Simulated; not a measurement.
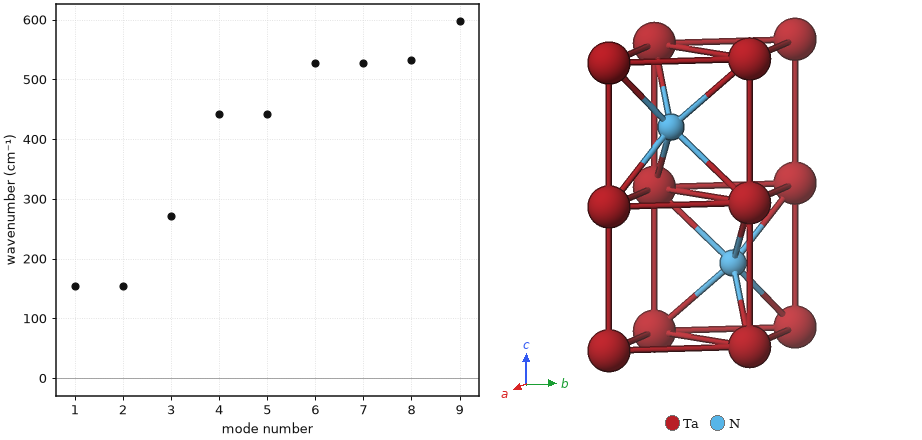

The picture above shows the zone-centre optical phonon frequencies (the three acoustic modes are left out) for TaN, space group P6_3/mmc (No. 194). The conventional cell is drawn beside the plot.

The given structure:
```xyz
4
Lattice="2.8605 0.0000 0.0000 -1.4302 2.4773 0.0000 0.0000 0.0000 5.7943" Properties=species:S:1:pos:R:3 pbc="T T T"
Ta    0.0000    0.0000    0.0000
Ta    0.0000    0.0000    2.8972
N     0.0000    1.6515    1.4486
N     1.4302    0.8258    4.3457
```

Computed with an electronic-structure code: harmonic phonon frequencies at the zone centre with atoms at rest in the given cell, without the long-range term of polar modes, the three translations left out, imaginary frequencies are negative; plane waves with PAW datasets, Γ-centred k mesh. Level: LDA, no spin polarisation.

- wave cutoff: 420 eV
- k mesh: 18×18×8
- occupations: Fermi–Dirac
- smearing width: 0.15 eV
- pressure: 5 GPa
- phonon method: linear response

Question: What do the frequencies say about stability?

Answer: No frequency is imaginary, so the structure is stable to these displacements (zone-boundary modes weren't tested here).

Question: Where does the highest mode lie?

Answer: The highest mode lies at 597.1 cm⁻¹.

Question: List the optical modes with their degeneracies.

Answer: 154.5 (×2), 271.2, 442.6 (×2), 527.3 (×2), 532.4, 597.1 cm⁻¹.

Limits of the calculation: metal sensitive to the k mesh.

Timing: the LDA phonon run behind this needed 9.7 min (wall time) on one thread of Intel Xeon at 2.5 GHz (Skylake/Cascade Lake), with a peak memory of 2.1 GiB. Command: `dft run input.yaml --threads 1 --pin off --max-ram 3072MiB --backend cpu --events-out ev --progress --plain --runs-dir out`. The host was shared, so the time is rough. The program was a development build.
